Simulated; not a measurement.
YTl. A set of calculations on one system.

Space group Pm-3m.

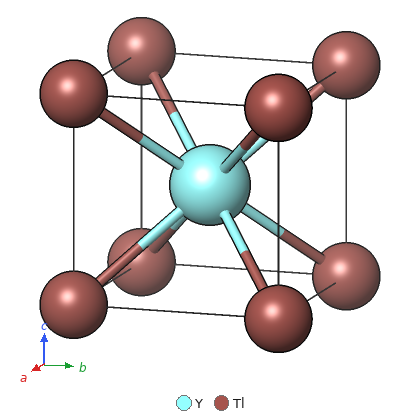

The conventional cell.

```
Y Tl
1.0
     3.75100    0.00000    0.00000
     0.00000    3.75100    0.00000
     0.00000    0.00000    3.75100
Y Tl
1 1
Direct
  0.50000 0.50000 0.50000
  0.00000 0.00000 0.00000
```

The calculation used an electronic-structure code, DFT PBEsol, scalar-relativistic, plane waves, PAW.

Core electrons are frozen (PAW), so the maps are meaningful between the atoms, not at the nuclei.

### 1. Bonding charge

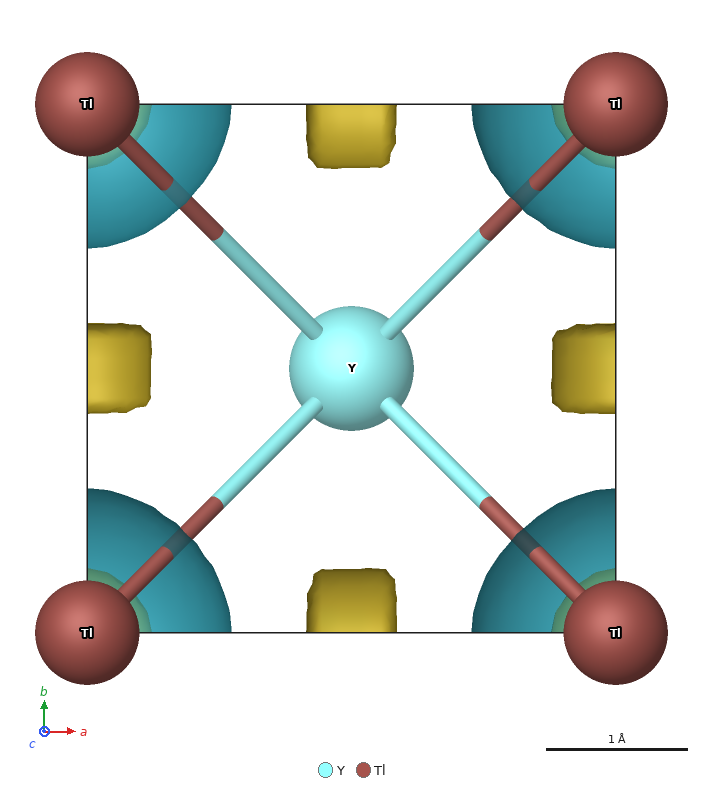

Density of the crystal less the sum of free-atom densities: yellow surfaces at +0.02 and cyan ones at −0.02 e/Å³, in the conventional cell seen along the c axis (the regions close to the nuclei are left out). Cores are masked to 1.0 Å (Y) and 0.9 Å (Tl).

Question: Where does charge go when the atoms form this crystal?

Answer: Tl–Y (3.25 Å): Δρ is +0.011 e/Å³ at the midpoint.
- Over the whole cell, outside the masked cores, the largest gain, 0.02 e/Å³, lies 1.9 Å from a thallium nucleus, and the largest loss lies at the edge of the masked core of Tl.
- The rearranged charge, half the integral of |Δρ|, is about 0.18 e an atom.

### 2. One group of states

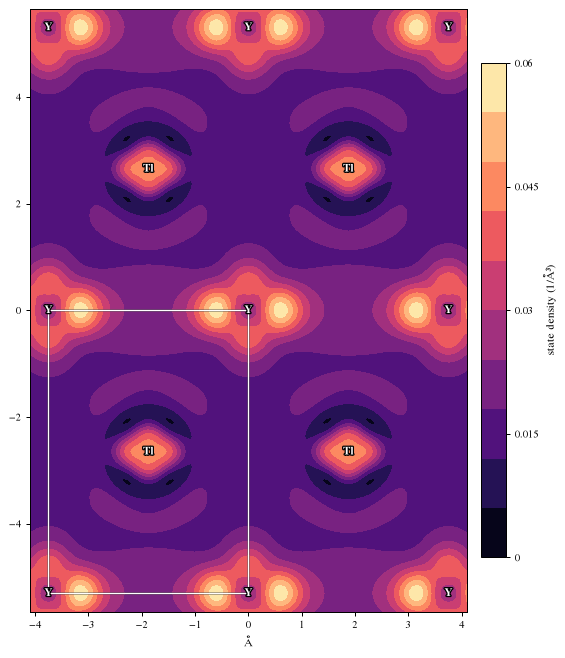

Density of the Kohn–Sham states from −1.2 to 0.0 eV about the Fermi level (the filled states just under the Fermi level), scaled to one electron a cell: a map on the (101) plane of the conventional cell.

Question: What is the character of these states?

Answer: Projected on a minimal set of atomic orbitals (Löwdin), they are Y 4d (55 %) and Tl 6p (35 %). In space (atomic cells sized by Bader volumes) the density divides as Tl about 55 % and Y about 45 %.

### 3. Moving an atom

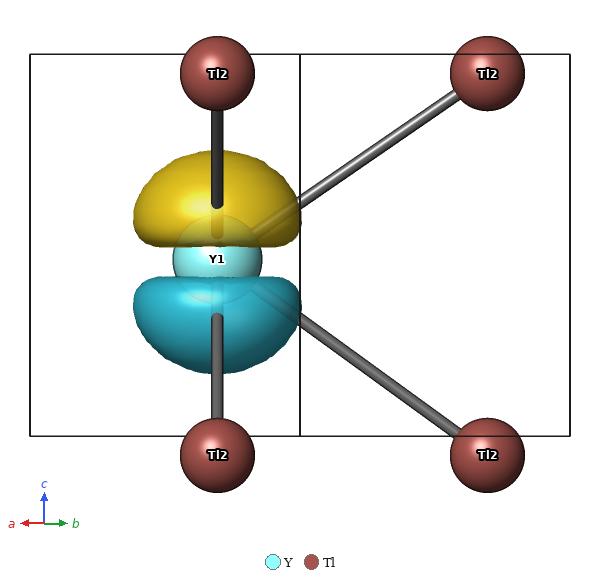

YTl: one atom of the 2-atom cell (and its periodic copies) was moved a little. Density after less density before, yellow at +0.08 and cyan at −0.08 e/Å³, seen along [110]; cell a = 3.75 Å, b = 3.75 Å, c = 3.75 Å, α = 90.00°, β = 90.00°, γ = 90.00°. The lobes lie largely inside the PAW sphere, where the density is a smoothed one.

Question: Which atom moved, and which way?

Answer: Y1 moved towards the yellow lobe, upwards in the picture. In the run the shift was 0.05 Å along [0 0 1] in the axes of the cell drawn.

Question: What restoring force does the calculation give for this move?

Answer: The force on it changes by 0.11 eV/Å along the move, against it: a stiffness of about 2.3 eV/Å² for this sublattice shift.

### 4. Taking out a sublattice

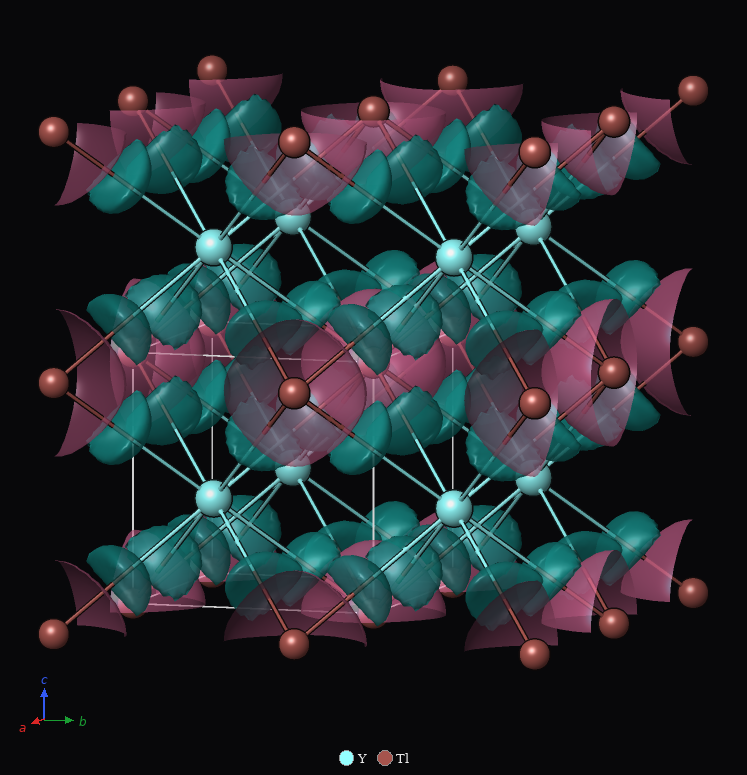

Density of the crystal less the densities of its Tl sublattice and of the rest (Y), each computed alone with the atoms in place (the rest without spin, the Tl sublattice without): teal surfaces at +0.015 and pink ones at −0.015 e/Å³, in the conventional cell, repeated, seen slightly off an axis (the regions close to the nuclei are left out). Cores are masked to 1.0 Å (Y) and 0.9 Å (Tl).

Question: Which way does charge flow, and where does it go?

Answer: Over the whole cell, outside the masked cores, the largest gain, 0.02 e/Å³, lies 1.4 Å from a thallium nucleus and 1.8 Å from an yttrium one, and the largest loss lies at the edge of the masked core of Tl. About 0.3 e is rearranged for each Tl atom. By Bader's partition Tl carries −1.31 e, so it takes electrons from the rest. Among metals such charges hang on how the charge between the atoms is shared out.

Question: How much energy binds the Tl sublattice to the rest, with both frozen?

Answer: E(crystal) − E(Tl sublattice) − E(rest) is −2.9 eV for each Tl atom (negative: bound). The references are the frozen sublattices, not the elements, so this isn't a formation energy. A moment in a sublattice run without spin would make it less negative.

Run times: 11 s (base cell), 3.3 s (state densities), 18 s (moved atom), 3.9 s (the rest) and 4 s (sublattice Tl), on 1 thread of Arm Neoverse V1, on a shared host.
